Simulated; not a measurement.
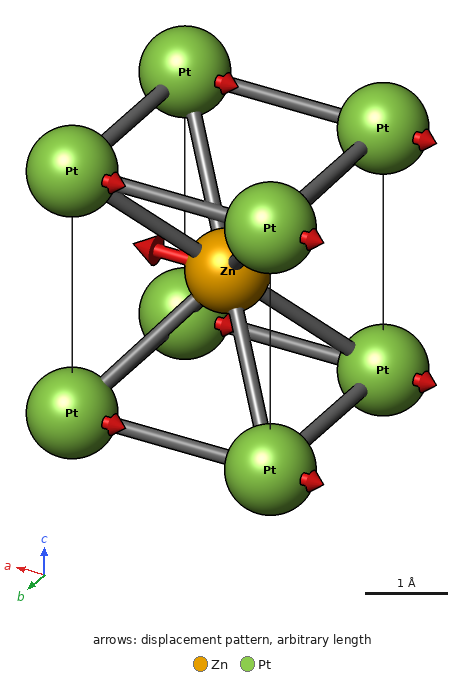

One vibrational mode of solid ZnPt at the zone centre. Displacements are drawn as red arrows; their common scale and sign are arbitrary. A ball-and-stick model of the cell of the calculation, seen from a free direction.

Computed with DFT LDA, scalar-relativistic, plane waves, PAW. Settings: plane-wave cutoff 420 eV; k-point mesh 16 × 16 × 12; occupations fermi dirac; smearing width 0.15 eV; no spin polarisation.

The frequencies depend somewhat on the k-mesh and the smearing.

**Give the symmetry, activity and frequency of this mode.**

This is the E_u mode (doubly degenerate; one member of the set is drawn) at 4.89 THz, the lowest optical level, infrared-active by symmetry. The Zn sublattice moves against the Pt sublattice, along a; the kinetic energy is shared as Zn 75 %, Pt 25 %. The crystal is a metal, so free carriers screen the infrared response.

Cost: a run of the LDA phonon calculation behind this took 1.7 min (wall time) on one thread of Arm Neoverse V1, with a peak memory of 1.1 GiB. The host was shared, so the time is rough. The program was a development build.
